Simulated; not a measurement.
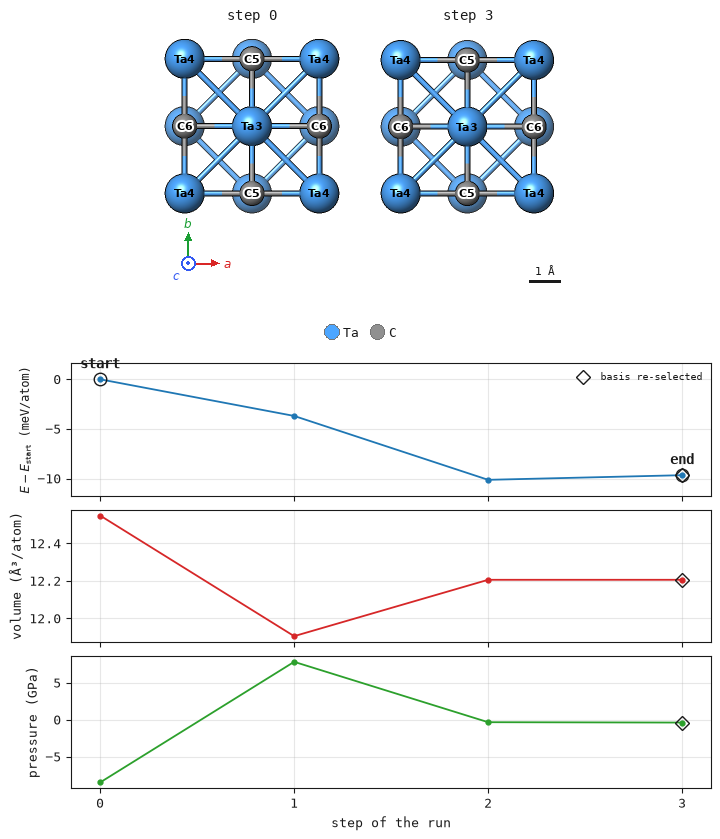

First and last geometry of a relaxation of solid Ta$_{4}$C$_{3}$ (set up in Pm-3m) (coarse preliminary run), with the history of the run. Style: ball-and-stick. Shown: the cell of the calculation, along the c axis.

Level of theory: DFT PBEsol, scalar-relativistic, plane waves, PAW.

The input:
```yaml
crystal:
  lattice:
    - [4.445281, 0.0, 0.0]
    - [0.0, 4.445281, 0.0]
    - [0.0, 0.0, 4.445281]
  atoms:
    - { symbol: Ta, position: [0.0, 0.5, 0.5] }
    - { symbol: Ta, position: [0.5, 0.0, 0.5] }
    - { symbol: Ta, position: [0.5, 0.5, 0.0] }
    - { symbol: Ta, position: [0.0, 0.0, 0.0] }
    - { symbol: C, position: [0.5, 0.0, 0.0] }
    - { symbol: C, position: [0.0, 0.5, 0.0] }
    - { symbol: C, position: [0.0, 0.0, 0.5] }
basis:
  ecutwfc: 420
kpoints:
  mp_grid: { grid: [4, 4, 4] }
hamiltonian:
  xc: pbesol
scf:
  occupations: { method: gaussian, width: 0.1 }
output:
  forces: true
  stress: true
  eigenvalues: true
relax:
  adjacent_minimum: "off"
  f_tol: 0.05
  max_steps: 80
  cell: { stress_tol: 0.5 }
```

Launched with:
```bash
dft run input.yaml --threads 2 --pin off --max-ram 5120MiB --backend cpu --events-out ev --progress --plain --runs-dir out
```

Q: What do the curves and the structures tell?

A: It converged. Over 2 accepted moves (3 points after the start) the energy falls by 9.7 meV per atom. All forces vanish by symmetry, so only the cell relaxes. Pressure: −8.48 GPa at the start and −0.38 GPa at the end. At 1 point the geometry stayed and the basis and grid were re-selected for the new cell (energy shift of 0.5 meV per atom at most each time). The atoms keep their places relative to the cell (all moves are under 0.005 Å). The volume changes by −2.7 %, with a = b = c 4.445 → 4.404 Å (−0.9 %). Some distances before and after: Ta1–Ta2 3.143 → 3.114 Å, Ta1–C6 2.223 → 2.202 Å. The space group stays Pm-3m (No. 221). Cost: 5.1 s on 2 threads of Intel(R) Xeon(R) Platinum 8488C (Sapphire Rapids), on a shared host, peak memory 0.44 GiB.

| step | E − E(0), meV/atom | pressure, GPa | volume, Å³/atom | note |
| --- | --- | --- | --- | --- |
| 0 | 0.00 | -8.48 | 12.549 |  |
| 1 | -3.69 | 7.84 | 11.906 |  |
| 2 | -10.13 | -0.33 | 12.206 |  |
| 3 | -9.66 | -0.38 | 12.206 | same geometry, new basis |
